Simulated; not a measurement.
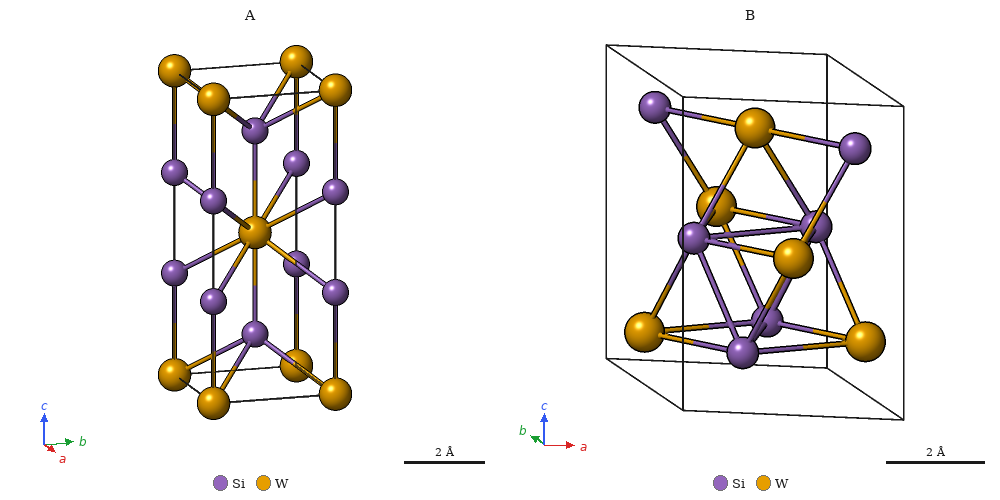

Two structures of Si2W, each relaxed (cell and atoms) at zero pressure; conventional cells in solid outline, small ones repeated, each panel with its own scale. Alike in all runs: unnamed code; functional PBEsol; potentials built-in PAW; cutoff 420 eV; occupations fermi-dirac, width 0.05 eV; no spin polarisation; no spin-orbit coupling.

Give the type and space group of each panel.

Answer. A: 6 atoms a cell on a body-centred tetragonal lattice, I4/mmm; B: 9 atoms a cell on a primitive hexagonal lattice, P6₂22.

Which of these is lowest in energy, and how far above it do the others lie?

Answer. A, then B (+67 meV/atom), static energies at zero smearing.

Collect the results in a table.

Answer.
| panel | space group | E − E(lowest) (meV/atom) | volume (Å³/atom) | gap (eV) |
| --- | --- | --- | --- | --- |
| A | I4/mmm | 0 | 13.4 | metal |
| B | P6₂22 | 67 | 13.3 | 0.23 |

The starts are database entries or structure types tried for this composition, and the most stable form need not be among them. Gaps are the least found among the computed k-points; where the band edges lie elsewhere, the true gap is smaller, at times by an eV.

Caveat: the plane-wave basis is chosen anew once the cell has moved, so the energies of steps on either side of that aren't comparable; spin-orbit coupling is left out, which shifts the gaps of compounds of heavy elements; semilocal functionals give gaps below the measured ones; gaps of a few tenths of an eV or less are fragile: at this level of theory the bands may already be inverted off the mesh, while measured gaps, where the compound is known, are often wider than semilocal functionals give.

Of two timed runs behind this (PBEsol cell relaxation; inputs of 3 to 9 atoms), the shorter needed 14 s of wall time and the longer 31 s, on 2 to 4 threads of Arm Neoverse V2 or Intel Xeon at 2.5 GHz (Skylake/Cascade Lake). Launch command of the longer: `dft run input.yaml --threads 4 --pin off --max-ram 11264MiB --backend cpu --events-out ev --progress --plain --runs-dir out`. The hosts were shared, so the times are rough. The program was a development build.
